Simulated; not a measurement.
**Ge: geometry relaxation**

- system: Ge (Fd-3m, 2 atoms in the cell)
- method: DFT, r2SCAN, plane waves, PAW, no spin polarisation

The structure derives from an entry of the Crystallography Open Database. Figures and captions count atoms from 1; the log counts them from 0 in places.

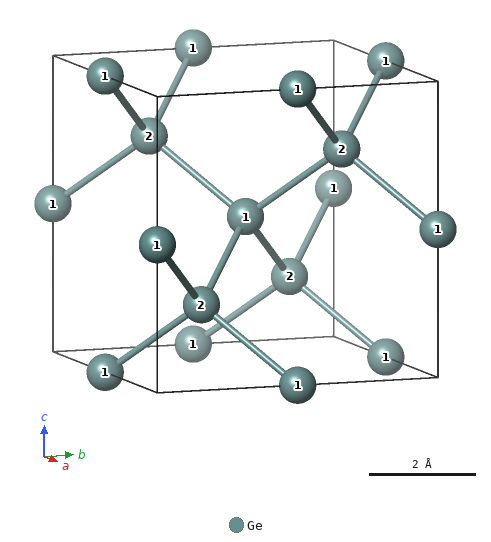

The starting structure (ball-and-stick view of the cell 4 times as large as that of the calculation, set on its symmetry axes, seen slightly off an axis; atoms are numbered from 1 in the order of the input). An atom can appear more than once, as a periodic image.

Input file
```yaml
crystal:
  lattice:
    - [0.0, 2.82877, 2.82877]
    - [2.82877, 0.0, 2.82877]
    - [2.82877, 2.82877, 0.0]
  atoms:
    - { symbol: Ge, position: [0.5, 0.5, 0.5] }
    - { symbol: Ge, position: [0.75, 0.75, 0.75] }
basis:
  ecutwfc: 500
kpoints:
  mp_grid: { grid: [6, 6, 6] }
hamiltonian:
  xc: r2scan
scf:
  occupations: { method: tetrahedron_uncorrected }
output:
  forces: true
  eigenvalues: true
  stress: true
relax:
  adjacent_minimum: "off"
  f_tol: 0.005
  max_steps: 80
  cell: { stress_tol: 0.05 }
```

Machine: 4 threads of Arm Neoverse V1, 24 GiB of memory available, shared host.

Run as:
```bash
dft run input.yaml --threads 4 --pin off --max-ram 10240MiB --backend cpu --events-out ev --progress --plain --runs-dir out
```

Output
```
Warning: relax: with tetrahedron occupations the Hellmann–Feynman forces and the energy need not agree along the walk (scf.occupations.method in the input reference, under Limitations); prefer a smearing scheme for the relaxation and re-run the relaxed geometry with tetrahedron occupations for the final energies/DOS
The last accepted step is kept in [file] (removed where the run ends without a failure and the disk answers)
Engine: dft, aarch64-unknown-linux-gnu
Pseudopotentials: kind: paw
Pseudopotential: Ge, paw, valence charge 14, recommended cutoff 500 eV (meta_gga), Ge.paw
Functional definition: r2SCAN
  parameter k0 = 0.174
  parameter k1 = 0.065
  parameter a1 = 4.9479
  exchange = r2scan_x(k0 = k0, k1 = k1, a1 = a1)
  correlation = r2scan_c
Crystal: 2 atoms, lattice volume = 45.271 Å³
Basis set: ecut = 500 eV, 1139 PW (Γ), exchange–correlation on 120×120×120 points (64 copies of the dense FFT grid, shifted against one another)
Bands: 18, of which v1, the nominal top of the filled ones, is band 14 counted from 1 (13 counted from 0)
Symmetry: 48 space group operations
Space group: Fd-3m (ITA 227), of the structure as read, at distance tolerance 3.6e-5 Å
k-points: 16 of 216
Non-local potential: Ge, projectors of the file, l = 0: 2, l = 1: 2, l = 2: 3, l = 3: 1
PAW form: soft (Blöchl's): semilocal exchange-correlation on the pseudo side does not see the compensation charge
PAW frozen core: Ge, regenerated for the run's functional (the file was generated under x = pbe(κ = 0.804, μ = 0.2195149727645171), c = pbe(β = 0.06672455060314922))
PAW one-centre angular grid: Ge, 590 points (default); XC on 160 Gauss nodes
Initial density: superposition of atomic densities (neutral atoms: chi_scale 0, normalization atom), corrected by the library's trained network
Initial wavefunctions: pseudopotential atomic-orbital guess
Functional: x = r2scan, c = r2scan; τ floored in thin density (d = 2e-4 eV/Å³)
SCF iter   1: F=—  HF=-8605.763423 eV  |F-HF|=—  |Δ(HF+E_count)|=         —  Δρ=6.76e-3  dr2=6.43e-3  dr2_τ=4.72e-3  ethr=1.77e-3  ⟨swp⟩=6.1  Hψ=1324  notcnv=0
preconditioner: auto → none  [insulator: Δε(μ)=0.393 eV  Ē_g=24.436 eV  n_scr=14 (ndim 8)  ℏωp=29.2 eV  f_vac=0.075  ε∞_Penn≈2.4]
SCF iter   2: F=—  HF=-8605.774071 eV  |F-HF|=—  |Δ(HF+E_count)|=   1.06e-2  Δρ=1.64e-3  dr2=5.49e-4  dr2_τ=2.34e-5  ethr=2.30e-5  ⟨swp⟩=3.0  Hψ=747  notcnv=0
SCF iter   3: F=—  HF=-8605.774112 eV  |F-HF|=—  |Δ(HF+E_count)|=   4.00e-5  Δρ=1.15e-3  dr2=1.80e-4  dr2_τ=2.28e-6  ethr=1.96e-6  ⟨swp⟩=2.0  Hψ=576  notcnv=0
SCF iter   4: F=—  HF=-8605.774179 eV  |F-HF|=—  |Δ(HF+E_count)|=   6.77e-5  Δρ=6.91e-5  dr2=1.36e-6  dr2_τ=2.55e-8  ethr=6.44e-7  ⟨swp⟩=3.0  Hψ=460  notcnv=0
SCF iter   5: F=—  HF=-8605.774177 eV  |F-HF|=—  |Δ(HF+E_count)|=   2.46e-6  Δρ=1.71e-5  dr2=8.07e-8  dr2_τ=4.79e-10  ethr=4.85e-9  ⟨swp⟩=2.0  Hψ=576  notcnv=0
SCF iter   6: F=-8605.774177 eV  HF=-8605.774177 eV  |F-HF|=1.04e-9  |Δ(HF+E_count)|=   4.07e-9  Δρ=3.35e-6  dr2=3.25e-9  dr2_τ=5.37e-11  ethr=2.88e-10  ⟨swp⟩=2.0  Hψ=1163  notcnv=0
SCF 1 converged in 6 iterations: F = -8605.774177 eV  dr2 = 3.25e-9
  greatest PAW one-centre occupation: 0.998 electrons in one spin orbital (limit 2), on the Ge atom at site 1 (counted from 0), in its partial waves of l = 2
relax step   1: F+E_penalty+E_count = -8605.77417677 eV  Δ(F+E_penalty+E_count) = +0.000e0 eV  max|allowed force component| = 1.156e-17 eV/Å  Δτ_max = 0.0000 Å  P = +0.555 GPa  Ω = 45.271 Å³  (6 SCF iters, dr2 threshold 1.00e-7 eV, accepted)
Crystal: 2 atoms, lattice volume = 45.569 Å³
Initial density: handed on by an earlier stage of this run
Initial wavefunctions: those handed on with the density
iter 1 solved again at ethr=1.73e-7 eV; its pass at ethr=3.10e-3 eV (dr2=4.86e-5 eV) is discarded
SCF iter   1: F=—  HF=-8605.774307 eV  |F-HF|=—  |Δ(HF+E_count)|=         —  Δρ=2.38e-4  dr2=3.98e-5  dr2_τ=8.67e-5  ethr=1.73e-7  ⟨swp⟩=3.0  Hψ=1698  notcnv=0
preconditioner: auto → none  [insulator: Δε(μ)=0.391 eV  Ē_g=24.251 eV  n_scr=14 (ndim 8)  ℏωp=29.1 eV  f_vac=0.081  ε∞_Penn≈2.4]
SCF iter   2: F=—  HF=-8605.774657 eV  |F-HF|=—  |Δ(HF+E_count)|=   3.50e-4  Δρ=1.58e-4  dr2=1.17e-5  dr2_τ=7.14e-8  ethr=1.42e-7  ⟨swp⟩=4.1  Hψ=641  notcnv=0
SCF iter   3: F=—  HF=-8605.774661 eV  |F-HF|=—  |Δ(HF+E_count)|=   4.33e-6  Δρ=5.39e-5  dr2=6.73e-7  dr2_τ=3.30e-8  ethr=4.16e-8  ⟨swp⟩=2.3  Hψ=584  notcnv=0
SCF iter   4: F=-8605.774660 eV  HF=-8605.774660 eV  |F-HF|=3.91e-10  |Δ(HF+E_count)|=   1.15e-6  Δρ=1.20e-5  dr2=6.60e-8  dr2_τ=1.30e-9  ethr=7.14e-10  ⟨swp⟩=4.0  Hψ=1024  notcnv=0
SCF 2 converged in 4 iterations: F = -8605.774660 eV  dr2 = 6.60e-8
relax step   2: F+E_penalty+E_count = -8605.77466017 eV  Δ(F+E_penalty+E_count) = -4.834e-4 eV  max|allowed force component| = 4.163e-17 eV/Å  Δτ_max = 0.0000 Å  P = +0.070 GPa  Ω = 45.569 Å³  energy of the carried Pulay correction = -9.436e-5 eV  (4 SCF iters, dr2 threshold 2.00e-7 eV, accepted)
Crystal: 2 atoms, lattice volume = 45.612 Å³
iter 1 solved again at ethr=2.28e-9 eV; its pass at ethr=3.10e-3 eV (dr2=6.37e-7 eV) is discarded
SCF iter   1: F=—  HF=-8605.774649 eV  |F-HF|=—  |Δ(HF+E_count)|=         —  Δρ=2.68e-5  dr2=4.87e-7  dr2_τ=1.77e-6  ethr=2.28e-9  ⟨swp⟩=3.0  Hψ=1697  notcnv=0
preconditioner: auto → none  [insulator: Δε(μ)=0.375 eV  Ē_g=24.250 eV  n_scr=14 (ndim 8)  ℏωp=29.1 eV  f_vac=0.077  ε∞_Penn≈2.4]
SCF iter   2: F=—  HF=-8605.774656 eV  |F-HF|=—  |Δ(HF+E_count)|=   6.58e-6  Δρ=1.91e-5  dr2=1.61e-7  dr2_τ=1.30e-9  ethr=1.74e-9  ⟨swp⟩=3.1  Hψ=642  notcnv=0
SCF iter   3: F=—  HF=-8605.774656 eV  |F-HF|=—  |Δ(HF+E_count)|=   8.77e-8  Δρ=6.76e-6  dr2=9.89e-9  dr2_τ=5.70e-10  ethr=4.35e-11  ⟨swp⟩=3.0  Hψ=1210  notcnv=0
SCF iter   4: F=-8605.774656 eV  HF=-8605.774656 eV  |F-HF|=3.09e-11  |Δ(HF+E_count)|=   1.60e-8  Δρ=1.68e-6  dr2=1.24e-9  dr2_τ=2.30e-11  ethr=3.53e-11  ⟨swp⟩=4.0  Hψ=1020  notcnv=0
SCF 3 converged in 4 iterations: F = -8605.774656 eV  dr2 = 1.24e-9
relax step   3: F+E_penalty+E_count = -8605.77465602 eV  Δ(F+E_penalty+E_count) = +4.146e-6 eV  max|allowed force component| = 2.197e-17 eV/Å  Δτ_max = 0.0000 Å  P = +0.001 GPa  Ω = 45.612 Å³  energy of the carried Pulay correction = -1.080e-4 eV  (4 SCF iters, dr2 threshold 1.22e-8 eV, accepted)
Initial wavefunctions: pseudopotential atomic-orbital guess (no wavefunctions were taken with the density)
iter 1 solved again at ethr=1.37e-7 eV; its pass at ethr=3.10e-3 eV (dr2=3.85e-5 eV) is discarded
SCF iter   1: F=—  HF=-8605.774720 eV  |F-HF|=—  |Δ(HF+E_count)|=         —  Δρ=5.12e-5  dr2=2.29e-8  dr2_τ=8.28e-9  ethr=1.37e-7  ⟨swp⟩=3.0  Hψ=2092  notcnv=0
preconditioner: auto → none  [insulator: Δε(μ)=0.374 eV  Ē_g=24.250 eV  n_scr=14 (ndim 8)  ℏωp=29.1 eV  f_vac=0.077  ε∞_Penn≈2.4]
SCF iter   2: F=—  HF=-8605.774730 eV  |F-HF|=—  |Δ(HF+E_count)|=   1.02e-5  Δρ=2.58e-5  dr2=7.43e-9  dr2_τ=6.86e-8  ethr=8.17e-11  ⟨swp⟩=3.2  Hψ=637  notcnv=0
SCF iter   3: F=—  HF=-8605.774732 eV  |F-HF|=—  |Δ(HF+E_count)|=   1.17e-6  Δρ=6.51e-6  dr2=4.31e-10  dr2_τ=4.42e-9  ethr=2.65e-11  ⟨swp⟩=3.1  Hψ=622  notcnv=0
SCF iter   4: F=-8605.774732 eV  HF=-8605.774732 eV  |F-HF|=1.82e-11  |Δ(HF+E_count)|=   8.85e-8  Δρ=3.89e-7  dr2=1.69e-11  dr2_τ=8.08e-12  ethr=1.00e-12  ⟨swp⟩=4.1  Hψ=1499  notcnv=0
SCF 4 converged in 4 iterations: F = -8605.774732 eV  dr2 = 1.69e-11
relax step   4: F+E_penalty+E_count = -8605.77473175 eV  Δ(F+E_penalty+E_count) = -7.573e-5 eV  max|allowed force component| = 6.476e-17 eV/Å  Δτ_max = 0.0000 Å  P = +0.002 GPa  Ω = 45.612 Å³  stress off target by 1.87e-3 GPa  SCF on the basis re-selected at this cell (its energy is not comparable with the rows above)  (4 SCF iters)
```

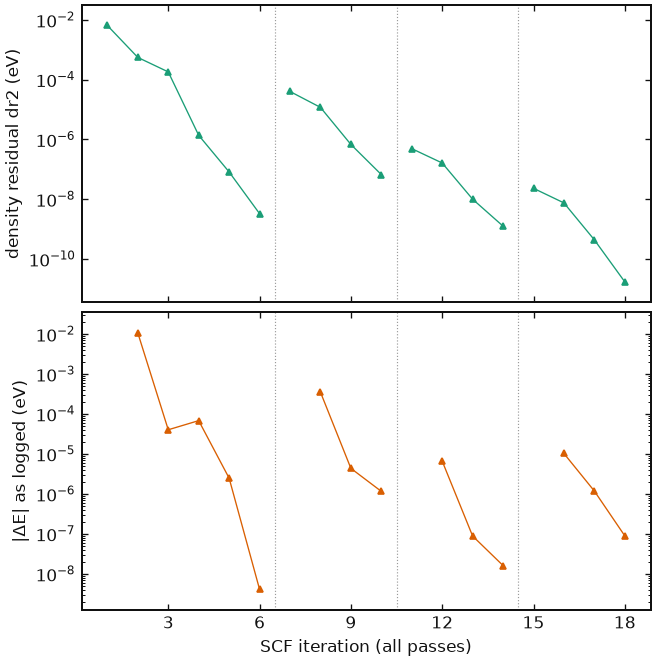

Convergence of the self-consistent field: density residual dr2 and size of the energy change against the SCF iteration. The dotted lines part the SCF passes of the relaxation: geometry steps, rejected trials and re-solves on a re-selected basis. The passes take 6, 4, 4 and 4 iterations.

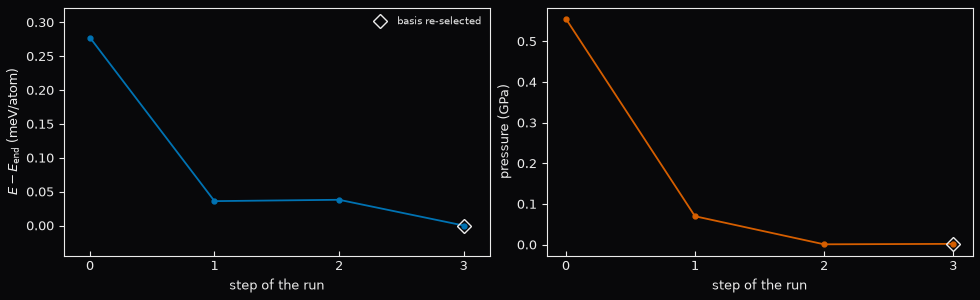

Progress of the relaxation, step by step (the first geometry is step 0 here and step 1 in the log). The energy falls by 0.2 meV per atom in 2 geometry steps. All forces vanish by symmetry, so only the cell relaxes. Pressure: 0.56 GPa at the start and 0.00 GPa at the end. No atom moves by more than 0.005 Å relative to the cell. A last SCF at the same geometry on a re-selected plane-wave basis shifts the energy by next to nothing (0.0 meV per atom).

```
basis re-selected at this cell: Δ(F+E_penalty+E_count) = -7.573e-5 eV, ΔP = +0.001 GPa vs the last step (what re-selecting the basis moved, of the pressure what is left beyond the Pulay correction that the steps carried, after the strain that the cell walked since its last selection, with what the two solves' SCF thresholds leave and, on support functions, any second-order correction that the steps lacked; it is no measure of the basis error at this ecutwfc). This SCF's stress stands 1.87e-3 GPa from its target on what of the cell is left free (relax.cell.stress_tol is 5.00e-2 GPa) and its largest allowed force component is 6.48e-17 eV/Å (relax.f_tol is 5.00e-3 eV/Å): within both
SCF converged after 4 iterations
Free energy (F): -8605.774732 eV
Harris-Foulkes:  -8605.774732 eV  (|F-HF|=1.82e-11)
Internal energy: -8605.774732 eV  (E = F + TS)
E sigma→0 (E₀):  -8605.774732 eV
Fermi energy:    8.287397 eV
--- Per-component energies (eV) ---
  E_band       = -319.818688
  E_kinetic    = 222.085589
  E_local      = -4955.090781  (includes V_loc(G=0)·N_el)
  E_nonlocal   = 840.201978
  E_hartree    = 2176.461082
  E_xc         = -138.183554
  E_vxc        = -135.776599  (∫ρ·V_xc dr)
  E_paw        = -4068.519784  (= ΣΔE_a)
  E_vpaw       = -651.776491  (= ΣTr[D̂ρ^β])
  E_aug_tail   = 0.000038  (compensation charges beyond the density's cutoff)
  E_vtau       = 7.615276  (kinetic-family band-sum trace: ∫τ·v_τ [+ j·A + Jᵃ·Aᵃ] dr)
  E_ewald      = -2680.557769
  E_core_change = -2.171532  (= ΣΔE_core)
  E_smearing   = -0.000000  (= −TS)
  E_closure    = 0.000000  (closes the sum)
  Σ components = -8605.774732   (vs F -8605.774732, Δ=0.00e0)
--- Forces (eV/Å), atoms counted from 1 ---
  atom   1  Ge     0.00000000     0.00000000    -0.00000000
  atom   2  Ge    -0.00000000     0.00000000     0.00000000
  max |Σ_I F_I| component: 5.55e-17 eV/Å
--- Stress (GPa, compression-positive) ---
        0.001872      -0.000000      -0.000000
       -0.000000       0.001872      -0.000000
       -0.000000      -0.000000       0.001872
  P = ⅓ Tr σ = 0.0019 GPa (0.019 kbar)
--- Band table (eV; the first three rows and the last of 16) ---
  k-point 0: bands = ["-17.1177", "-17.1177", "-17.1177", "-17.0789", "-17.0789", "-16.8628", "-16.8628", "-16.8628", "-16.8445", "-16.8445", "-4.9536", "8.2874", "8.2874", "8.2874", "8.6613", "11.0090", "11.0090", "11.0090"]
  k-point 1: bands = ["-17.1299", "-17.1299", "-17.1133", "-17.0609", "-17.0609", "-16.8783", "-16.8783", "-16.8680", "-16.8320", "-16.8320", "-4.6027", "5.0937", "7.7440", "7.7440", "9.5030", "11.7326", "11.7326", "12.7845"]
  k-point 2: bands = ["-17.1404", "-17.1404", "-17.1042", "-17.0410", "-17.0410", "-16.8919", "-16.8919", "-16.8786", "-16.8223", "-16.8223", "-3.6306", "2.0363", "7.0674", "7.0674", "8.9550", "12.3079", "12.3079", "15.8064"]
  k-point 15: bands = ["-17.1637", "-17.1637", "-17.0334", "-17.0334", "-16.9629", "-16.9629", "-16.9259", "-16.9259", "-16.7953", "-16.7953", "-0.8189", "-0.8189", "4.4426", "4.4426", "11.2672", "11.2672", "15.2823", "15.2823"]
--- Relaxed structure (3 steps of the walk, 3 accepted, 1 SCFs on fresh bases) ---
  F+E_penalty+E_count = -8605.77473175 eV   max|allowed force component| = 6.476e-17 eV/Å   (the final SCF, on the basis selected at the relaxed cell)
  cell:  # Å, volume = 45.6121 Å³
    - [-1.0345993682418467e-33, 2.835850931172055, 2.835850931172055]
    - [2.835850931172055, -1.49039631962196e-33, 2.835850931172055]
    - [2.835850931172055, 2.835850931172055, -9.963840779951296e-34]
  atoms:
    - { symbol: Ge, position: [0.5, 0.5, 0.5] }
    - { symbol: Ge, position: [0.7499999999999999, 0.7499999999999999, 0.7499999999999999] }
```

Trajectory as extended XYZ (Å, eV, eV/Å), 4 frames, from step=1 to step=4
```
2
Lattice="0.0000 2.8288 2.8288 2.8288 0.0000 2.8288 2.8288 2.8288 0.0000" Properties=species:S:1:pos:R:3:forces:R:3 step=1 energy=-8605.77418 pressure_GPa=0.56
Ge    2.8288    2.8288    2.8288    0.0000   0.0000   0.0000
Ge    4.2432    4.2432    4.2432    0.0000   0.0000   0.0000
2
Lattice="0.0000 2.8350 2.8350 2.8350 0.0000 2.8350 2.8350 2.8350 0.0000" Properties=species:S:1:pos:R:3:forces:R:3 step=2 energy=-8605.77466 pressure_GPa=0.07
Ge    2.8350    2.8350    2.8350    0.0000   0.0000   0.0000
Ge    4.2524    4.2524    4.2524    0.0000   0.0000   0.0000
2
Lattice="0.0000 2.8359 2.8359 2.8359 0.0000 2.8359 2.8359 2.8359 0.0000" Properties=species:S:1:pos:R:3:forces:R:3 step=3 energy=-8605.77466 pressure_GPa=0.00
Ge    2.8359    2.8359    2.8359    0.0000   0.0000   0.0000
Ge    4.2538    4.2538    4.2538    0.0000   0.0000   0.0000
2
Lattice="0.0000 2.8359 2.8359 2.8359 0.0000 2.8359 2.8359 2.8359 0.0000" Properties=species:S:1:pos:R:3:forces:R:3 step=4 energy=-8605.77473 pressure_GPa=0.00
Ge    2.8359    2.8359    2.8359    0.0000   0.0000   0.0000
Ge    4.2538    4.2538    4.2538    0.0000   0.0000   0.0000
```

Results in brief

- outcome: converged
- space group (tolerance 0.01 Å): Fd-3m (227)
- electrons treated: 28
- free energy: −8605.7747 eV
- Fermi energy: 8.287 eV
- gap on the k-point mesh: 0.37 eV
- pressure: 0.00 GPa
- final volume: 45.61 Å³
- largest force (length of the vector) at the end: under 0.001 eV/Å
- final cell: a = 4.010 Å, b = 4.010 Å, c = 4.010 Å, α = 60.00°, β = 60.00°, γ = 60.00°
- wall time: 2.2 s (CPU time 7.5 s)
- peak memory: 0.42 GiB

Notes

Settings noted for this run: kpoints.mp_grid.grid set to [6, 6, 6] (from [12, 12, 12]); scf.occupations.width removed; scf.occupations.method set to tetrahedron_uncorrected (from gaussian). These settings are looser than, or depart from, a standard set-up, so the numbers are not reference values for this system. The mesh needn't hold the band edges, so the true gap of this method can differ.
